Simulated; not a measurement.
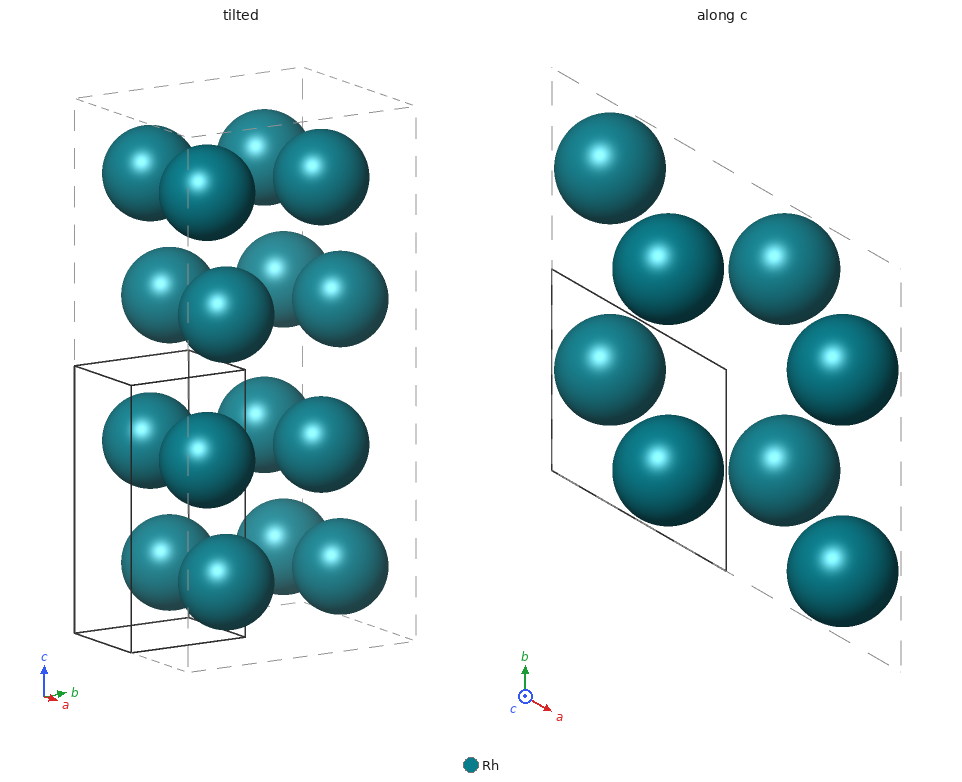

Spheres-only drawing of the structure, looking slightly off an axis and along the c axis. The drawing covers 2×2×2 cells, and the solid lines enclose one simulation cell.

Input used:
```yaml
crystal:
  lattice:
    - [2.7962855282, 0.0, 0.0]
    - [-1.3981427641, 2.4216543036, 0.0]
    - [0.0, 0.0, 4.3290202437]
  atoms:
    - { symbol: Rh, position: [0.6666666667, 0.3333333333, 0.75] }
    - { symbol: Rh, position: [0.3333333333, 0.6666666667, 0.25] }
basis:
  ecutwfc: 420
kpoints:
  mp_grid: { grid: [24, 24, 14] }
hamiltonian:
  xc: pbesol
scf:
  occupations: { method: gaussian, width: 0.15 }
output:
  forces: true
  stress: true
  eigenvalues: true
  write_density: true
  write_potential: true
  elf: true
  volumetric_format: npy
```
Run as:
```sh
dft run input.yaml --threads 2 --pin off --max-ram 5120MiB --backend cpu --events-out ev --progress --plain --runs-dir out
```

Calculation details: DFT PBEsol, scalar-relativistic, plane waves, PAW; 420 eV cutoff, a 24×24×14 grid in reciprocal space, Gaussian smearing of 0.15 eV, no spin polarisation.

**Is it conducting or gapped at this level?**

A metal: bands cross the Fermi level.

**Give the pressure and its sign.**

The computed pressure is -18.0 GPa (stretched: it would shrink). The stress isn't hydrostatic: its largest component is 20.6 GPa in size.

Starting structure: a structure listed in the Materials Project. The cell was then strained or its atoms displaced on purpose. A calculation with the program used it as input.

At this level of theory the run's own cell isn't at rest (stretched, at -18 GPa), so its distances can differ from those at equilibrium, the more so the softer the solid.

The PBEsol single point behind this (2 atoms in its input) took 8.1 s of wall time on 2 threads of Arm Neoverse V2, with a peak memory of 0.49 GiB. The host was shared, so the time is rough. The program was a development build.
